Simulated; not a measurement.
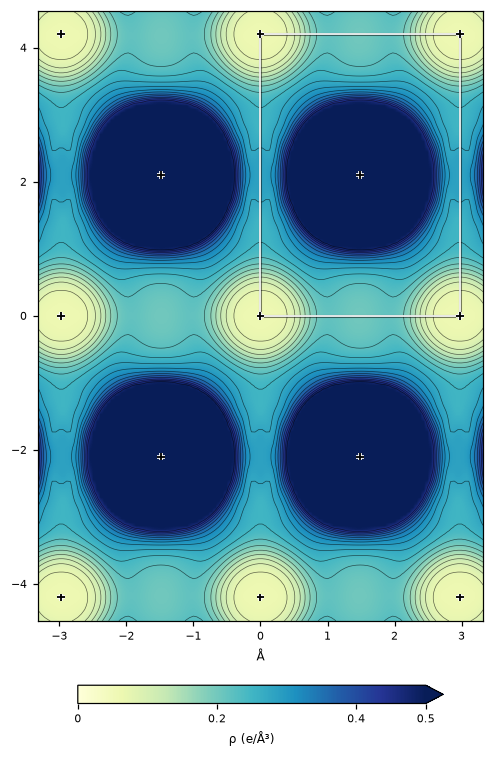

The valence electron density on a plane through atoms (crosses mark nuclei in the plane).

Method: DFT PBEsol, scalar-relativistic, plane waves, PAW.

Candidates:
A. AlRh, a = 2.97 Å, b = 2.97 Å, c = 2.97 Å, α = 90.00°, β = 90.00°, γ = 90.00°. Space group Pm-3m; computed without spin polarisation.
B. Ga9As10 (slab), a = 5.66 Å, b = 6.93 Å, c = 26.39 Å, α = 90.00°, β = 90.00°, γ = 114.09°. Not relaxed (largest force component 1.6 eV/Å); computed without spin polarisation.
C. Rh, a = 3.78 Å, b = 3.78 Å, c = 3.78 Å, α = 90.00°, β = 90.00°, γ = 90.00°. Space group Fm-3m; computed without spin polarisation.

Question: Which candidate gave the map?

Answer: Candidate A: AlRh on the (101̄) plane of the conventional cell, which holds Al and Rh. Al–Rh (2.57 Å): ρ is about 0.36 e/Å³ halfway.

Run times: 3 timed runs behind this needed 7.6 to 78 s of wall time each, on 2 to 4 threads of Arm Neoverse V1 or Intel Xeon 6975P-C (Granite Rapids). The hosts were shared with other jobs. The program was a development build.
